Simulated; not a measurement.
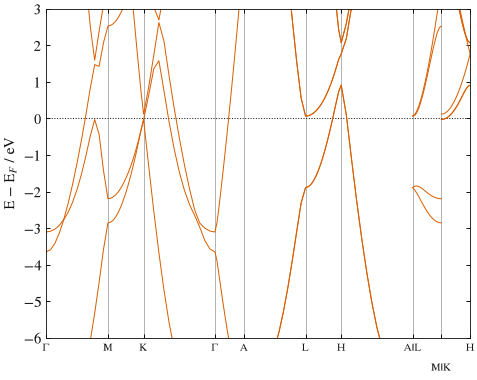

Band structure of hcp Zn, space group P6_3/mmc (No. 194), 2 atoms in the cell (a = 2.670 Å, c = 4.966 Å (hexagonal axes)). Level of theory: PBE, built-in PAW, no spin polarisation, no spin-orbit coupling, 7×7×3 k mesh, 420 eV cutoff, Fermi-Dirac smearing of 0.05 eV. Energies are counted from the Fermi level.

A metal: bands cross the Fermi level along this path. At M the nearest levels lie 2.19 eV below and 2.53 eV above the Fermi level.

The k mesh is coarse (spacing up to 0.42 Å⁻¹), so the values aren't converged. Bands are joined in order of energy, so crossings between the computed points show as kinks or gaps.

Run time: the PBE band structure behind this (2 atoms in its input) took 1.1 s on 2 threads of Arm Neoverse V2, with a peak memory of 0.27 GiB. The host was shared with other jobs. The program was a development build.
